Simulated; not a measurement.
MgCdTe₂: GW calculation

System: MgCdTe₂ (4 atoms in the cell).
Method: G0W0 on PBE, plane waves, PAW, no spin polarisation.

The structure derives from a Materials Project entry. The geometry comes from this level: r2SCAN. It belongs to a series of runs on one base structure; here: bands and screening cutoff. Figures and captions count atoms from 1; the log counts them from 0 in places.

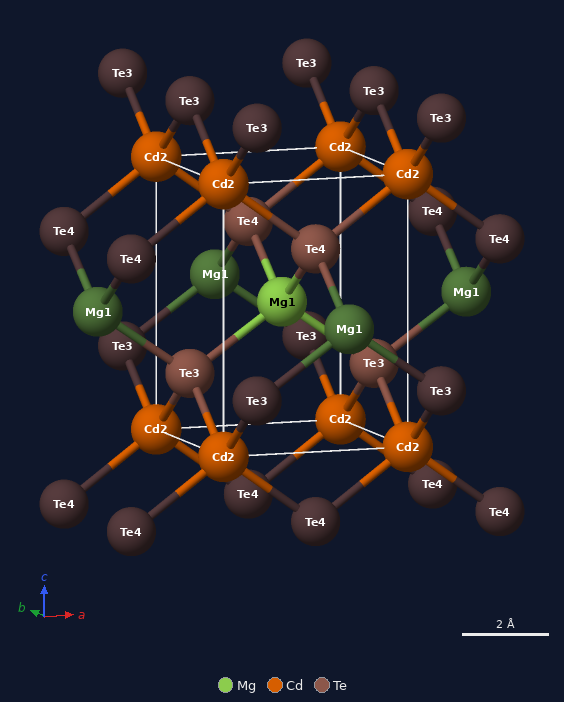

The input geometry (ball-and-stick view of the cell of the calculation, seen slightly off an axis; neighbours outside the cell are drawn fainter; atoms are numbered from 1 in the order of the input).

Input file
```yaml
crystal:
  lattice:
    - [4.6129724344, 0.0, 0.0]
    - [0.0, 4.6129724344, 0.0]
    - [0.0, 0.0, 6.4856440495]
  atoms:
    - { symbol: Mg, position: [0.5, 0.5, 0.5] }
    - { symbol: Cd, position: [0.0, 0.0, 0.0] }
    - { symbol: Te, position: [0.0, 0.5, 0.2556983898] }
    - { symbol: Te, position: [0.5, 0.0, 0.7443016102] }
kpoints:
  mp_grid: { grid: [4, 4, 2] }
hamiltonian:
  xc: pbe
scf:
  occupations: { method: fixed }
gw:
  n_empty_bands: 1022
  ecut_chi: 220
  qp_bands: [v2, c2]
  qp_kpoints: band_edges
  screening: { model: contour_deformation }
```

Command:
```bash
dft run input.yaml --threads 2 --pin off --max-ram 2211MiB --backend cpu --events-out ev --progress --plain --runs-dir out
```

Output
```
Engine: dft, x86_64-unknown-linux-gnu
Pseudopotentials: kind: paw
Pseudopotential: Mg, paw, valence charge 10, recommended cutoff 420 eV (normal), Mg.paw
Pseudopotential: Cd, paw, valence charge 20, recommended cutoff 420 eV (normal), Cd.paw
Pseudopotential: Te, paw, valence charge 16, recommended cutoff 420 eV (normal), Te.paw
Functional definition: PBE
  parameter kappa = 0.804
  parameter beta = 0.06672455060314922
  exchange = pbe_x(kappa = kappa, mu = beta*pi^2/3)
  correlation = pbe_c(beta = beta)
Crystal: 4 atoms, lattice volume = 138.011 Å³
Basis set: ecut = 420 eV, 2717 PW (Γ)
Bands: 38, of which v1, the nominal top of the filled ones, is band 31 counted from 1 (30 counted from 0)
Symmetry: 8 space group operations
Space group: P-4m2 (ITA 115), of the structure as read, at distance tolerance 5.2e-5 Å
k-points: 12 of 32
Non-local potential: Mg, projectors of the file, l = 0: 3, l = 1: 2, l = 2: 1
Non-local potential: Cd, projectors of the file, l = 0: 3, l = 1: 2, l = 2: 2, l = 3: 1
Non-local potential: Te, projectors of the file, l = 0: 2, l = 1: 2, l = 2: 2, l = 3: 2
PAW form: soft (Blöchl's): semilocal exchange-correlation on the pseudo side does not see the compensation charge
PAW one-centre angular grid: Mg, 110 points (default); XC on 64 Gauss nodes
PAW one-centre angular grid: Cd, 590 points (default); XC on 64 Gauss nodes
PAW one-centre angular grid: Te, 590 points (default); XC on 64 Gauss nodes
Initial density: superposition of atomic densities (neutral atoms: chi_scale 0, normalization atom), corrected by the library's trained network
Initial wavefunctions: pseudopotential atomic-orbital guess
Functional: x = pbe(κ = 0.804, μ = 0.2195149727645171), c = pbe(β = 0.06672455060314922)
SCF iter   1: F=—  HF=-24140.810233 eV  |F-HF|=—  |Δ(HF+E_count)|=         —  Δρ=8.80e-4  dr2=2.46e-3  ethr=1.77e-3  ⟨swp⟩=5.0  Hψ=1519  notcnv=0  defer=57
preconditioner: auto → Resta (q_TF=auto, 2.388 Å⁻¹)  ε∞=3.4  [insulator: Δε(μ)=1.445 eV  Ē_g=10.382 eV  n_scr=36 (ndim 8)  ℏωp=16.1 eV  f_vac=0.162  ε∞_Penn≈3.4]
SCF iter   2: F=—  HF=-24140.810005 eV  |F-HF|=—  |Δ(HF+E_count)|=   2.28e-4  Δρ=5.18e-4  dr2=8.53e-4  ethr=3.97e-6  ⟨swp⟩=2.8  Hψ=918  notcnv=0  defer=58
SCF iter   3: F=—  HF=-24140.809944 eV  |F-HF|=—  |Δ(HF+E_count)|=   6.13e-5  Δρ=2.79e-4  dr2=9.00e-5  ethr=1.38e-6  ⟨swp⟩=2.0  Hψ=611  notcnv=0  defer=58
SCF iter   4: F=—  HF=-24140.809928 eV  |F-HF|=—  |Δ(HF+E_count)|=   1.59e-5  Δρ=9.96e-5  dr2=2.06e-5  ethr=1.45e-7  ⟨swp⟩=2.5  Hψ=695  notcnv=0  defer=52
SCF iter   5: F=—  HF=-24140.809937 eV  |F-HF|=—  |Δ(HF+E_count)|=   9.44e-6  Δρ=3.74e-5  dr2=3.18e-6  ethr=3.32e-8  ⟨swp⟩=2.2  Hψ=740  notcnv=0  defer=56
SCF iter   6: F=—  HF=-24140.809939 eV  |F-HF|=—  |Δ(HF+E_count)|=   1.25e-6  Δρ=1.22e-5  dr2=3.37e-7  ethr=5.13e-9  ⟨swp⟩=2.0  Hψ=714  notcnv=0  defer=59
SCF iter   7: F=-24140.809939 eV  HF=-24140.809939 eV  |F-HF|=3.82e-8  |Δ(HF+E_count)|=   6.68e-7  Δρ=5.08e-6  dr2=2.80e-8  ethr=1.61e-10  ⟨swp⟩=10.9  Hψ=2116  notcnv=0
SCF 1 converged in 7 iterations: F = -24140.809939 eV  dr2 = 2.80e-8
  greatest PAW one-centre occupation: 1.000 electrons in one spin orbital (limit 2), on the Cd atom at site 1 (counted from 0), in its partial waves of l = 0
NSCF: frozen V_eff on 12 k-points
G₀W₀ screening: q 1/12
G₀W₀ screening: q 2/12 (q-point 3)
G₀W₀ screening: q 3/12 (q-point 4)
G₀W₀ screening: q 4/12 (q-point 7)
G₀W₀ screening: q 5/12 (q-point 8)
G₀W₀ screening: q 6/12 (q-point 9)
G₀W₀ screening: q 7/12 (q-point 10)
G₀W₀ screening: q 8/12 (q-point 5)
G₀W₀ screening: q 9/12 (q-point 6)
G₀W₀ screening: q 10/12 (q-point 2)
G₀W₀ screening: q 11/12
G₀W₀ screening: q 12/12
G₀W₀ self-energy: k 1/6
G₀W₀ self-energy: k 2/6
G₀W₀ self-energy: k 3/6
G₀W₀ self-energy: k 4/6
G₀W₀ self-energy: k 5/6
G₀W₀ self-energy: k 6/6
SCF converged after 7 iterations
Free energy (F): -24140.809939 eV
Harris-Foulkes:  -24140.809939 eV  (|F-HF|=3.82e-8)
Internal energy: -24140.809939 eV  (E = F + TS)
E sigma→0 (E₀):  -24140.809939 eV
Fermi energy:    5.673258 eV
--- Per-component energies (eV) ---
  E_band       = -1481.051185
  E_kinetic    = 941.471779
  E_local      = -8993.800523  (includes V_loc(G=0)·N_el)
  E_nonlocal   = -490.749652
  E_hartree    = 4429.838364
  E_xc         = -453.966596
  E_vxc        = -466.876247  (∫ρ·V_xc dr)
  E_paw        = -13701.875855  (= ΣΔE_a)
  E_vpaw       = -1330.775461  (= ΣTr[D̂ρ^β])
  E_aug_tail   = -0.000325  (compensation charges beyond the density's cutoff)
  E_ewald      = -5871.727132
  E_smearing   = -0.000000  (= −TS)
  E_closure    = 0.000000  (closes the sum)
  Σ components = -24140.809939   (vs F -24140.809939, Δ=0.00e0)
--- Band table (eV; the first three rows and the last of 12) ---
  k-point 0: bands = ["-96.1153", "-69.6726", "-57.1791", "-57.1776", "-57.1776", "-36.4297", "-36.4257", "-36.4257", "-29.8466", "-29.8466", "-29.8454", "-29.8452", "-29.8196", "-29.8192", "-29.8131", "-29.8131", "-29.8063", "-29.8061", "-4.9120", "-4.3012", "-2.1694", "-2.1694", "-2.0539", "-1.9900", "-1.8723", "2.0769", "4.1734", "4.1734", "5.6294", "5.6733", "5.6733", "7.1296", "8.5010", "8.8399", "10.7108", "10.7108", "10.7208", "13.6779"]
  k-point 1: bands = ["-96.1153", "-69.6726", "-57.1791", "-57.1776", "-57.1776", "-36.4297", "-36.4257", "-36.4257", "-29.8466", "-29.8466", "-29.8453", "-29.8453", "-29.8194", "-29.8193", "-29.8130", "-29.8130", "-29.8063", "-29.8061", "-4.6646", "-4.5582", "-2.1720", "-2.1720", "-2.0460", "-2.0005", "-1.9900", "3.0259", "3.8315", "4.6394", "4.6394", "4.9875", "4.9875", "8.8307", "9.3122", "9.4290", "9.4630", "12.1998", "12.1998", "12.2693"]
  k-point 2: bands = ["-96.1153", "-69.6726", "-57.1791", "-57.1776", "-57.1776", "-36.4297", "-36.4258", "-36.4257", "-29.8467", "-29.8466", "-29.8453", "-29.8450", "-29.8196", "-29.8193", "-29.8132", "-29.8131", "-29.8062", "-29.8059", "-4.7540", "-4.3161", "-2.1656", "-2.1306", "-2.0277", "-2.0046", "-1.8329", "2.2109", "3.4953", "4.0369", "4.4341", "5.0599", "5.5418", "8.4146", "9.0408", "10.2855", "10.7579", "11.0029", "11.4061", "13.0548"]
  k-point 11: bands = ["-96.1153", "-69.6726", "-57.1791", "-57.1776", "-57.1776", "-36.4296", "-36.4258", "-36.4258", "-29.8469", "-29.8468", "-29.8447", "-29.8447", "-29.8195", "-29.8195", "-29.8137", "-29.8132", "-29.8056", "-29.8056", "-4.3122", "-4.3122", "-2.0880", "-2.0603", "-2.0099", "-1.7790", "-1.7790", "1.9818", "2.6468", "3.5180", "3.7677", "3.9252", "3.9252", "10.1359", "10.3353", "10.3353", "11.0089", "11.5625", "11.5625", "11.8367"]
--- G₀W₀: contour deformation, 7 samples at zero and on the imaginary axis and 1 off it, 32 q-points, 1022 empty bands' worth ---
  eigenvalues of the whole cell's RPA ε∞ on this k-mesh (on a slab, of 1 + 4πα/V) = 7.7078, 8.7297, 8.7297; static W/v taken at q = 0 is 0.121157
  bands read: the sum over 1053 bands ends inside a degenerate multiplet in 2 slots, whose members it reads at an even weight; the widest, k=0: bands 1053 to 1054 (counted from 1) at 1/2 each
  gw.qp_kpoints: band_edges: 6 of 12 stored k-points solved, in 1 pass; an edge of the gap read off the rows below is read off those points alone
    valence top: of the k-points left out ik 4 came nearest to being solved in a further pass, in band 31 (counted from 1, as in the quasiparticle table): it holds the edge there only if its correction is more favourable than any solved in that band by at least 0.509 eV; those differ by 0.036 eV
    conduction bottom: of the k-points left out ik 3 came nearest to being solved in a further pass, in band 32 (counted from 1, as in the quasiparticle table): it holds the edge there only if its correction is more favourable than any solved in that band by at least 1.307 eV; those differ by 0.091 eV
    ik  band        ε_KS         Σx   Σc(E_QP)       V_xc       Z   E_QP_lin       E_QP  E_QP is
     0    30      5.6733   -16.7069     1.2797   -14.5958  0.7517     4.8176     4.8418  root
     0    31      5.6733   -16.7069     1.2797   -14.5958  0.7517     4.8176     4.8418  root
     0    32      7.1296    -8.4557    -3.7350   -12.2342  0.7774     7.1731     7.1731  root
     0    33      8.5010    -5.1820    -3.4970    -8.5944  0.7801     8.4165     8.4163  root
     1    30      4.9875   -16.1385     1.5149   -13.7838  0.7447     4.1209     4.1477  root
     1    31      4.9875   -16.1385     1.5149   -13.7838  0.7447     4.1209     4.1477  root
     1    32      8.8307    -8.5490    -4.0238   -12.7023  0.7627     8.9606     8.9602  root
     1    33      9.3122    -5.8915    -3.7421    -9.5891  0.7756     9.2679     9.2678  root
     2    30      5.0599   -15.8047     1.4441   -13.5097  0.7454     4.1815     4.2091  root
     2    31      5.5418   -16.5831     1.3265   -14.4179  0.7502     4.6779     4.7031  root
     2    32      8.4146    -8.7195    -3.8683   -12.6512  0.7679     8.4780     8.4779  root
     2    33      9.0408    -5.5803    -3.7072    -9.3073  0.7727     9.0606     9.0605  root
     5    30      5.1905   -16.3502     1.4322   -14.0743  0.7465     4.3202     4.3467  root
     5    31      5.2177   -16.3850     1.3906   -14.1667  0.7481     4.3651     4.3900  root
     5    32      7.7032    -8.0482    -3.7716   -11.8863  0.7735     7.7698     7.7697  root
     5    33      8.6365    -6.3051    -3.7594   -10.1569  0.7744     8.7291     8.7288  root
     7    30      5.0061   -15.9051     1.4920   -13.5491  0.7438     4.1132     4.1420  root
     7    31      5.1594   -16.2359     1.4429   -13.9373  0.7464     4.2761     4.3037  root
     7    32      8.9955    -8.2133    -4.0889   -12.4365  0.7612     9.1303     9.1298  root
     7    33      9.7252    -6.2791    -3.9857   -10.3688  0.7662     9.8295     9.8292  root
    10    30      4.2186   -15.2977     1.8000   -12.6055  0.7326     3.2913     3.3264  root
    10    31      4.2421   -15.4413     1.7202   -12.8575  0.7345     3.3465     3.3785  root
    10    32      8.1921    -7.2782    -3.7060   -11.0317  0.7710     8.2396     8.2396  root
    10    33      8.4422    -4.8536    -3.4962    -8.2561  0.7810     8.3488     8.3485  root
```

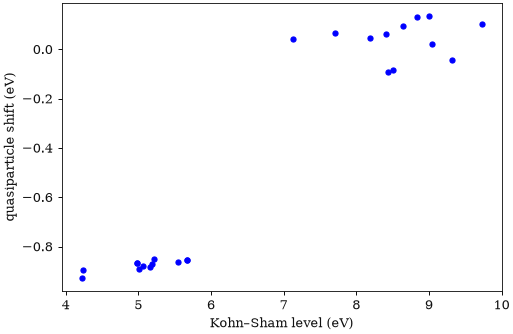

Quasiparticle corrections (linearised) against the Kohn–Sham levels, for the bands and k-points computed. On this mesh the gap goes from 1.46 to 2.33 eV.

Results in brief

| quantity | value |
| --- | --- |
| outcome | converged |
| space group (tolerance 0.01 Å) | P-4m2 (115) |
| electrons treated | 62 |
| free energy | −24140.8099 eV |
| Fermi energy | 5.673 eV |
| gap on the k-point mesh | 1.46 eV |
| quasiparticle gap on the mesh | 2.33 eV |
| hardware | 2 threads of Intel Xeon (Granite Rapids), 192 GiB of memory available, shared host |
| wall time | 25 min (CPU time 49 min) |
| peak memory | 2 GiB |

Remarks

The GW levels are not extrapolated in basis or mesh.
